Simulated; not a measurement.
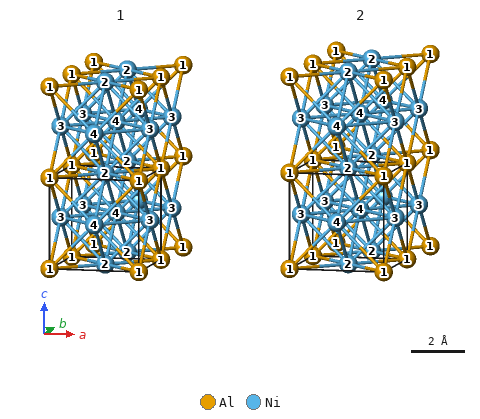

Two geometries of solid AlNi3 (a generated structure, set up in Pm-3m) (coarse preliminary run), drawn at one scale. One is the start of a relaxation, the other its converged end. A ball-and-stick model of the cell of the calculation, repeated 1 × 2 × 2 with one cell outlined, seen slightly off an axis.

All numbers below come from DFT PBEsol, scalar-relativistic, plane waves, PAW. Settings: plane-wave cutoff 420 eV; k-point mesh 6 × 6 × 6; occupations gaussian; smearing width 0.1 eV; collinear spin; cell and atoms relaxed; force threshold 0.05 eV/Å; at most 60 steps.

**Which of the two is the end point?**

Structure 1 is the relaxed one. Case: In → Al, Pt → Ni on all its sites, cell and atoms relaxed. No atom moves by more than 0.005 Å relative to the cell. The drawn cell changes as follows: a = b = c 3.710 → 3.519 Å (−5.1 %); the volume changes by −14.7 %. Among the contacts that change: Al1–Ni2 2.624 → 2.489 Å, Ni2–Ni3 2.624 → 2.489 Å. The space group stays Pm-3m (No. 221). The energy falls by 0.607 eV per cell of the calculation in 3 accepted moves (4 points after the start). All forces vanish by symmetry, so only the cell relaxes. The pressure goes from −22.41 to 0.01 GPa. The SCF was repeated once at an unchanged geometry on a basis and grid sized afresh for the cell, which shifted the energy by 2.5 meV per cell of the calculation at most. The run took 50 s on 1 thread of Arm Neoverse N1, with other jobs on the host, peak memory 0.35 GiB.
